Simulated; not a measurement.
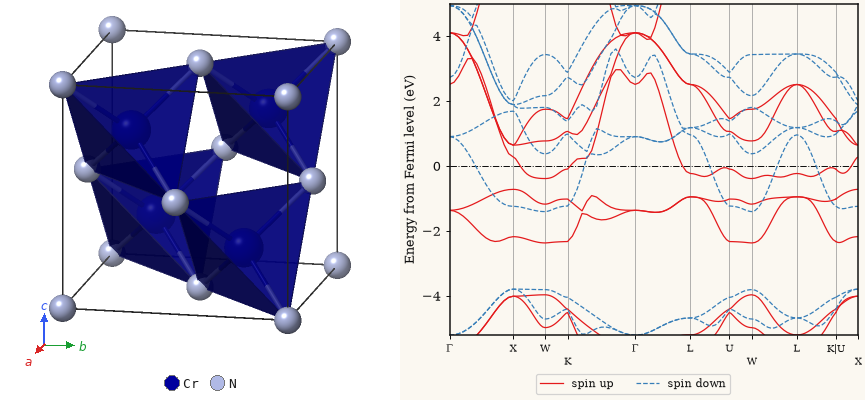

Band structure of zincblende CrN, space group F-43m (No. 216), 2 atoms in the primitive cell (cubic a = 4.400 Å), beside the structure. Computed with an electronic-structure code: PBEsol, built-in PAW, collinear spin, ferromagnetic start, no spin-orbit coupling, 10×10×10 k mesh, 420 eV cutoff, Fermi-Dirac smearing of 0.05 eV. Energies are counted from the Fermi level.

A metal: 1 spin-up and 1 spin-down bands cross the Fermi level along this path. At Γ the nearest levels lie 1.36 eV below and 0.91 eV above the Fermi level.

The run ends ferromagnetic, with 1.87 μB a cell. The magnetic state is the one that this start led to; another may lie lower. The PAW data sets were made with another functional. The cell is at −10 GPa in this functional. The cell comes from a database of computed structures, and whether it is the stable form of this composition wasn't checked.

A run of the PBEsol band structure behind this (2 atoms in its input) took 7.3 s of wall time on one thread of Intel Xeon at 2.3 GHz, with a peak memory of 0.36 GiB. The host was shared, and the program was a development build.
